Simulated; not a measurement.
Te2Mo

```
Te Mo
1.0
     3.49111    0.00000    0.00000
     0.00000    6.04679    0.00000
     0.00000    0.00000   35.05410
Te Mo
8 4
Cartesian
  0.0000 2.0156 15.7505
  1.7456 5.0390 15.7505
  3.4131 2.0156 33.2509
  1.6676 5.0390 33.2509
  0.0780 2.0156 1.8032
  1.8235 5.0390 1.8032
  0.0000 2.0156 19.3036
  1.7456 5.0390 19.3036
  0.0000 0.0000 0.0000
  1.7456 3.0234 0.0000
  0.0000 0.0000 17.5271
  1.7456 3.0234 17.5271
```

Space group C2; a point of a scan over the structure, not its minimum; a structure from a database of computed crystals, not necessarily the ambient phase; not relaxed (largest force 0.5 eV/Å); computed without spin polarisation; PAW files of the earlier set (soft_1).

Method: DFT PBEsol, scalar-relativistic, plane waves, PAW.

Question: What can the converged valence pseudo-density and electron localisation function tell about the bonding?

Answer: Te–Mo (2.71 Å): the density is about 0.46 e/Å³ at the midpoint; the ELF is about 0.55 at the midpoint.

Question: Does the calculation give a band gap?

Answer: It is gapped, with a Kohn–Sham gap of 1.1 eV on the k-point mesh, an upper bound to the gap of this method.

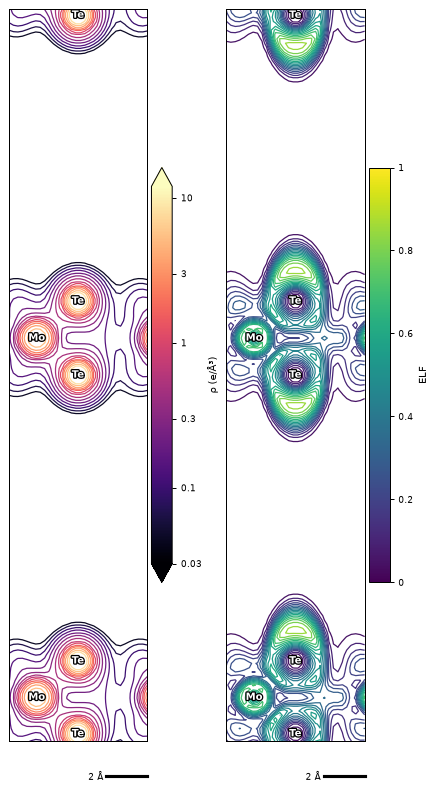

Computed valence pseudo-density and electron localisation function on the (100) plane of the conventional cell, in this order. 

The density is the valence pseudo-density of a PAW calculation; it isn't the true density close to the nuclei.

The PBEsol single point behind this (6 atoms in its input) took 48 s of wall time on 2 threads of Intel Xeon at 2.5 GHz (Skylake/Cascade Lake), with a peak memory of 0.8 GiB. Launch command: `dft run input.yaml --threads 2 --pin off --max-ram 4096MiB --backend cpu --events-out ev --progress --plain --runs-dir out`. The host was shared, and the program was a development build.
